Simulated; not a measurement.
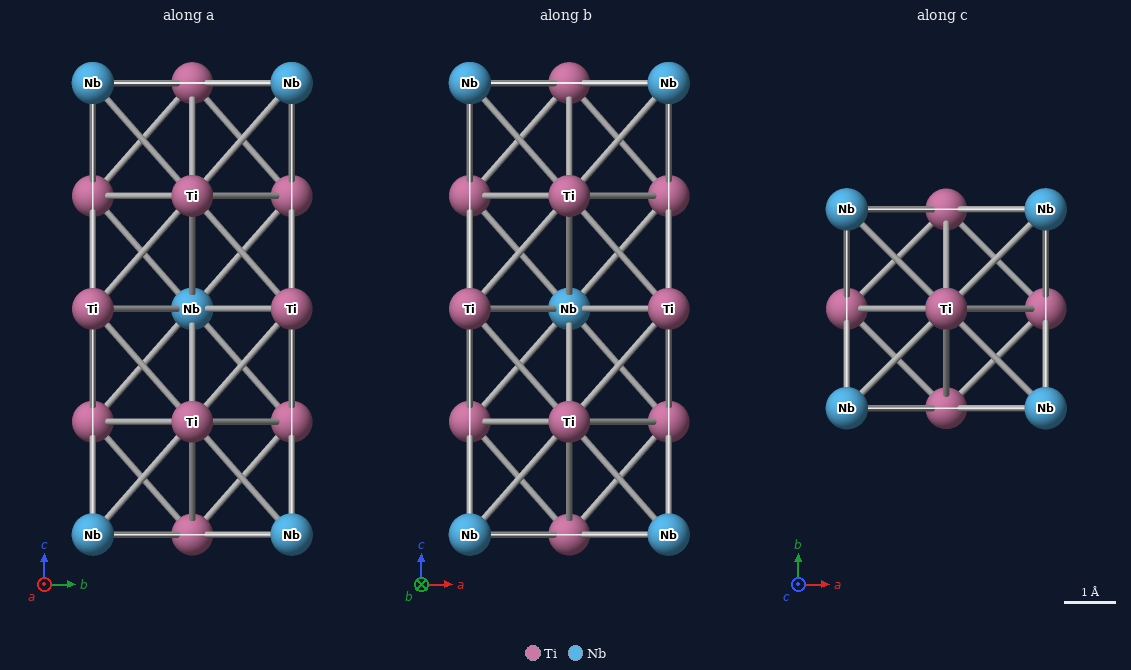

Shown here is a ball-and-stick view of the crystal, taken along the a axis, along the b axis and along the c axis. Lines trace the edges of the conventional unit cell.

The bonds drawn are Nb–Ti up to 3.20 Å, Ti–Ti up to 3.13 Å (cut-off distances).

The composition is Ti3Nb.

> What is the coordination of Nb?

Twelve Ti in a distorted cuboctahedral arrangement at about 2.8 to 3.0 Å.

> What is the topology of the bonding, in broad terms?

The bonds build a three-dimensional framework.

The structure was taken from a structure listed in the Materials Project. Earlier steps of the study may have refined or changed the cell and positions. It went into a calculation with the program.

The PBE single point behind this (4 atoms in its input) took 7 s on one thread (processor not recorded). The program was a development build.
